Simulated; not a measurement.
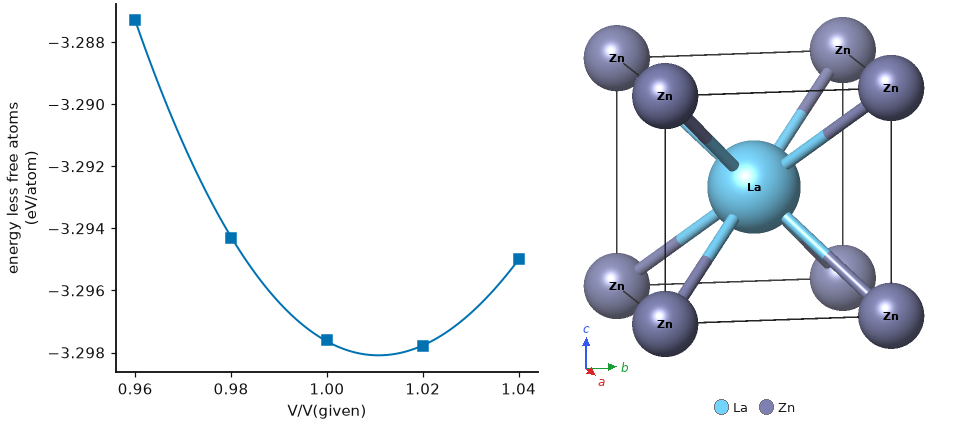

The plot gives the computed energy less free atoms against V/V(given) for LaZn, space group Pm-3m (No. 221). The conventional cell is drawn beside the plot.

The given structure:
```
CELL_PARAMETERS angstrom
3.75000 0.00000 0.00000
0.00000 3.75000 0.00000
0.00000 0.00000 3.75000
ATOMIC_POSITIONS crystal
La 0.50000 0.50000 0.50000
Zn 0.00000 0.00000 0.00000
```

Calculation: periodic Kohn-Sham DFT of a crystal at fixed atoms, scaled to the stated factor times the given cell; pressure positive in compression, energy less spherical unpolarised free atoms. Level: PBE.

- method: all-electron LAPW
- relativity: scalar
- k mesh: 11×11×11
- occupations: Fermi–Dirac
- smearing width: 0.05 eV
- basis error target: 0.25 (meV/atom)
- nucleus: Gaussian

V(given) is 26.37 Å³/atom.

From this curve and the settings, what does the calculation give for the pressure at the same points?

The pressure falls from 2.677 GPa at V/V(given) 0.96 to −1.251 GPa at 1.04, and changes sign near 1.01.

```csv
V/V(given),pressure (GPa)
0.96,2.677
0.98,1.546
1.00,0.521
1.02,-0.408
1.04,-1.251
```

Limits of the calculation: no spin-orbit coupling on heavy atoms.

Cost: 5 timed runs behind this (inputs of 2 atoms) took 11 to 18 s of wall time each (median 14 s), on one thread (processor not recorded). The program was a development build.
